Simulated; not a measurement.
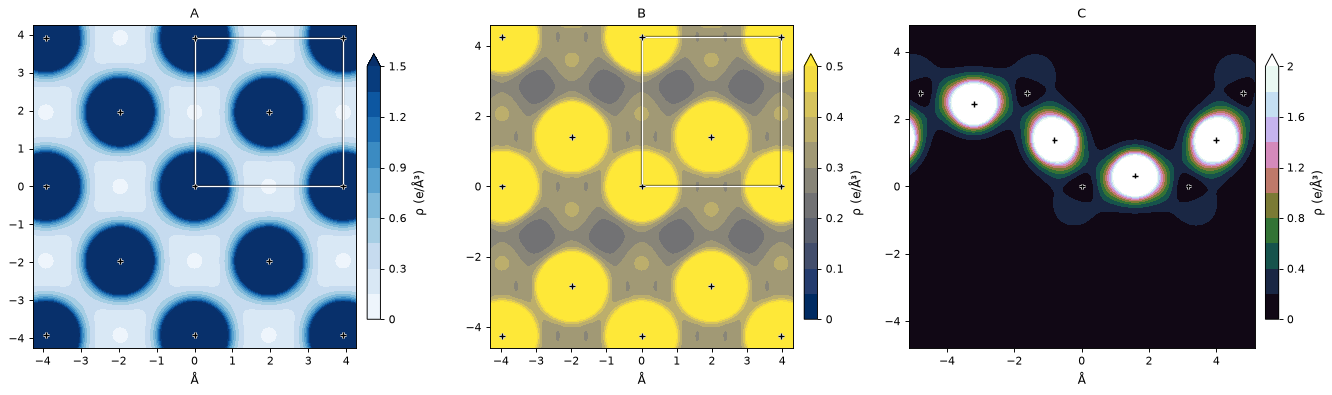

The valence electron density of 3 systems, each on a plane through atoms (crosses mark nuclei in the plane).

Method: DFT PBEsol, scalar-relativistic, plane waves, PAW.

System 1: Pt, the (010) plane of the conventional cell. Space group Fm-3m.

```xyz
4
Lattice="3.9181 0.0000 0.0000 0.0000 3.9181 0.0000 0.0000 0.0000 3.9181" Properties=species:S:1:pos:R:3 pbc="T T T"
Pt    0.0000    0.0000    0.0000
Pt    1.9590    1.9590    0.0000
Pt    1.9590    0.0000    1.9590
Pt    0.0000    1.9590    1.9590
```

System 2: Co, the (110) plane of the conventional cell. Space group P6₃/mmc; spin-polarised.

```
CELL_PARAMETERS angstrom
2.45642 0.00000 0.00000
-1.22821 2.12732 0.00000
0.00000 0.00000 3.96941
ATOMIC_POSITIONS crystal
Co 0.33333 0.66667 0.25000
Co 0.66667 0.33333 0.75000
```

System 3: SiO2, the (100) plane of the conventional cell. Space group Imma; a cell that goes back to a database of computed crystals (as listed there, or changed since), not necessarily the ambient phase.

```
CELL_PARAMETERS angstrom
5.26382 0.00000 0.00000
0.00000 9.57726 0.00000
0.00000 0.00000 8.91852
ATOMIC_POSITIONS crystal
Si 0.00000 0.08448 0.84466
Si 0.50000 0.58448 0.34466
Si 0.00000 0.58448 0.15534
Si 0.50000 0.08448 0.65534
Si 0.00000 0.91552 0.15534
Si 0.50000 0.41552 0.65534
Si 0.00000 0.41552 0.84466
Si 0.50000 0.91552 0.34466
O 0.00000 0.25000 0.88099
O 0.50000 0.75000 0.38099
O 0.00000 0.75000 0.11901
O 0.50000 0.25000 0.61901
O 0.25000 0.54176 0.25000
O 0.75000 0.04176 0.75000
O 0.25000 0.45824 0.75000
O 0.75000 0.95824 0.25000
O 0.25000 0.95824 0.25000
O 0.75000 0.45824 0.75000
O 0.25000 0.04176 0.75000
O 0.75000 0.54176 0.25000
O 0.00000 0.00000 0.00000
O 0.50000 0.50000 0.50000
O 0.00000 0.50000 0.00000
O 0.50000 0.00000 0.50000
```

### Match each panel to its system.

Panel A is system 1, Pt: the plane holds Pt. Pt–Pt (2.77 Å): the density is about 0.38 e/Å³ at the midpoint. Panel B is system 2, Co: the plane holds Co. Co–Co (2.44 Å): ρ at the midpoint is about 0.37 e/Å³. Panel C is system 3, SiO2: the plane holds Si and O. Si–O (1.62 Å): ρ is about 1.2 e/Å³ halfway.

Cost: 3 timed runs behind this (PBEsol cell relaxation) took 9.9 to 64 s of wall time each, on 1 to 4 threads of various Arm Neoverse and Intel Xeon processors. Launch command of the longest: `dft run input.yaml --threads 4 --pin off --max-ram 12288MiB --backend cpu --events-out ev --progress --plain --runs-dir out`. The hosts were shared with other jobs. The program was a development build.
